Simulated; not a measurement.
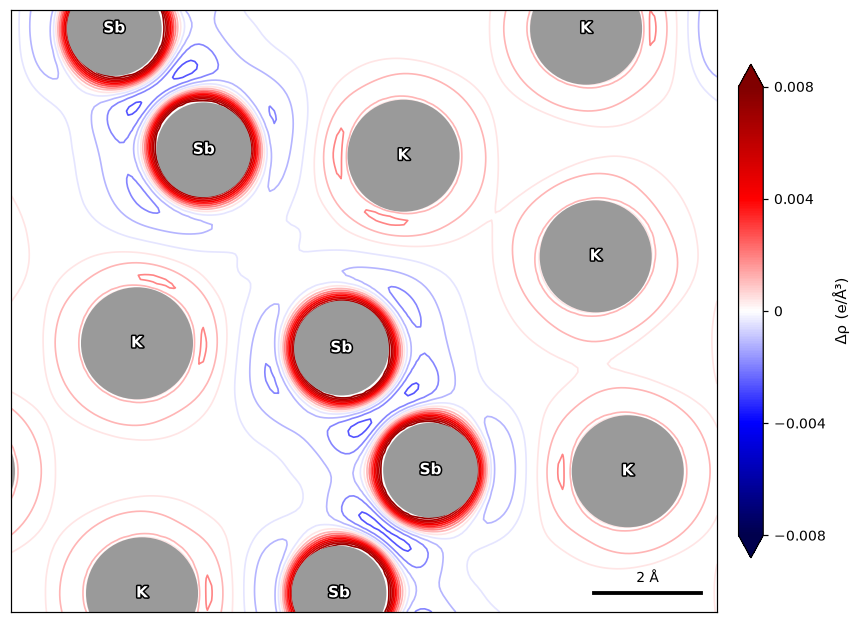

K$_{5}$Sb$_{4}$: difference of two self-consistent densities at the same geometry, ρ(LDA) − ρ(PBEsol), on the (010) plane of the conventional cell. Grey discs cover the cores, where the PAW densities can't be compared. Cores are masked to 1.0 Å (K) and 0.9 Å (Sb).

Space group Cm. Spin-orbit coupling, left out here, splits and shifts the levels of such heavy elements, by tenths of an eV up to several eV. The cell comes from a database of computed structures, not from a measurement.

Both runs: unnamed code, scalar-relativistic, plane waves and PAW, same cutoff, k-points and PAW files (made with PBE).

```cif
data_structure
_symmetry_space_group_name_H-M 'P 1'
_symmetry_Int_Tables_number 1
_cell_length_a 12.5384
_cell_length_b 5.5320
_cell_length_c 11.3935
_cell_angle_alpha 90.000
_cell_angle_beta 111.702
_cell_angle_gamma 90.000
_cell_volume 734.26
loop_
_atom_site_label
_atom_site_type_symbol
_atom_site_fract_x
_atom_site_fract_y
_atom_site_fract_z
_atom_site_occupancy
K1 K 0.60054 0.50000 0.89041 1
K2 K 0.10054 0.00000 0.89041 1
K3 K 0.39940 0.50000 0.10654 1
K4 K 0.89940 0.00000 0.10654 1
K5 K 0.25199 0.50000 0.66546 1
K6 K 0.75199 0.00000 0.66546 1
K7 K 0.74181 0.50000 0.33325 1
K8 K 0.24181 0.00000 0.33325 1
K9 K 0.47940 0.50000 0.48719 1
K10 K 0.97939 0.00000 0.48719 1
Sb1 Sb 0.95688 0.50000 0.67590 1
Sb2 Sb 0.45688 0.00000 0.67590 1
Sb3 Sb 0.04461 0.50000 0.32477 1
Sb4 Sb 0.54461 0.00000 0.32477 1
Sb5 Sb 0.89515 0.50000 0.89069 1
Sb6 Sb 0.39515 0.00000 0.89069 1
Sb7 Sb 0.10523 0.50000 0.10849 1
Sb8 Sb 0.60523 0.00000 0.10849 1
```

How does the change of level move the electrons?

Answer. Against PBEsol, and outside the masked cores, the largest gain lies at the edge of the masked core of Sb, and the largest loss, 0.003 e/Å³, lies 1.5 Å from an antimony nucleus. Bader charges are K +0.73 and Sb −1.17 to −0.65 e with PBEsol and K +0.70 and Sb −1.13 to −0.63 e with LDA. At this volume the pressure is −1 GPa with PBEsol and −2 GPa with LDA.

Timing: of two timed runs behind this (inputs of 9 atoms), the shorter took 5.5 min of wall time and the longer 7.3 min, on 2 threads of Arm Neoverse N1. Launch command: `dft run input.yaml --threads 2 --pin off --max-ram 4096MiB --backend cpu --events-out ev --progress --plain --runs-dir out`. The hosts were shared, and the program was a development build.
